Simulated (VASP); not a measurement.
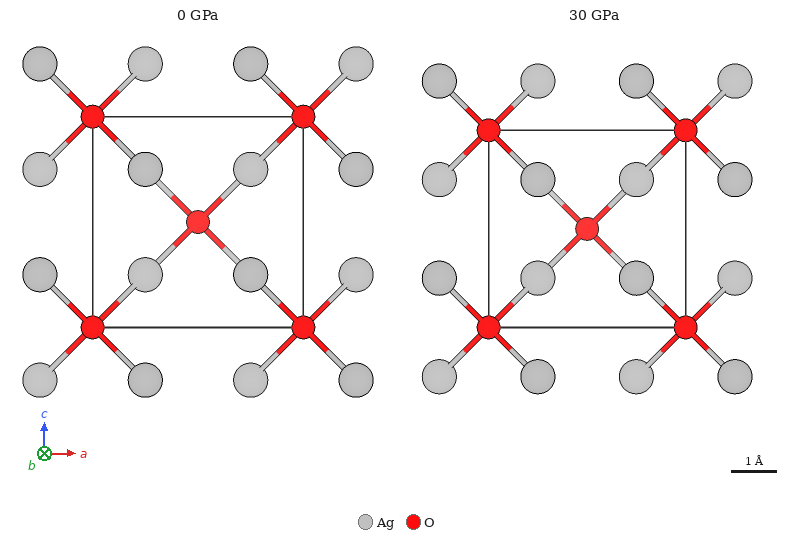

Crystalline Ag2O (set up in Pn-3m), relaxed (cell and atoms) at several target pressures. The picture shows the first and the last member. A ball-and-stick model of the cell of the calculation, seen along the b axis.

Computed with VASP 6.6.1: PBEsol, VASP PAW PBE potentials, recommended. Settings: plane-wave cutoff 600 eV; k-point mesh 5 × 5 × 5; occupations fermi-dirac; smearing width 0.05 eV; no spin polarisation.

| pressure (GPa) | volume (Å³/atom) | a (Å) |
| --- | --- | --- |
| 0 | 17.337 | 4.703 |
| 2 | 16.969 | 4.669 |
| 5 | 16.496 | 4.626 |
| 10 | ? | ? |
| 20 | 14.881 | 4.470 |
| 30 | 14.166 | 4.397 |

**One row is withheld. What does the calculation give there?**

Murnaghan's form V = V₀(1 + B′P/B₀)^(−1/B′), with V₀ = 17.337 Å³ from the row at zero pressure, fits the other rows with B₀ = 89.5 GPa and B′ = 4.66 (largest miss 0.006 Å³). At 10 GPa it gives 17.337 × (1 + 4.66 × 10/89.5)^(−1/4.66) = 15.846 Å³ per atom. The calculation gives 15.847 Å³/atom (a = 4.564 Å). The estimate is 0.001 Å³/atom too low. From the first member to the last: Ag–O 2.036 → 1.904 Å.

The whole series:

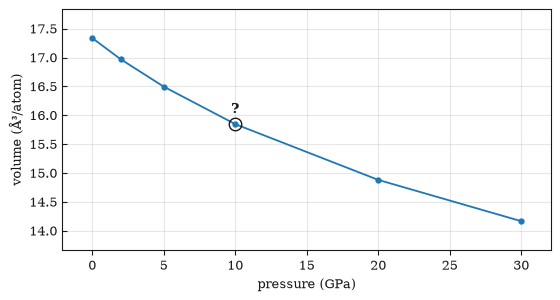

Run times: 6 timed runs behind this (PBEsol cell relaxation; inputs of 6 atoms) needed 74 s to 2.8 min of wall time each (median 2 min), on one MPI rank of Intel Xeon Platinum 8488C (Sapphire Rapids). Launch command: `mpirun -np 1 vasp_std > vasp.out`. The hosts were shared with other jobs.
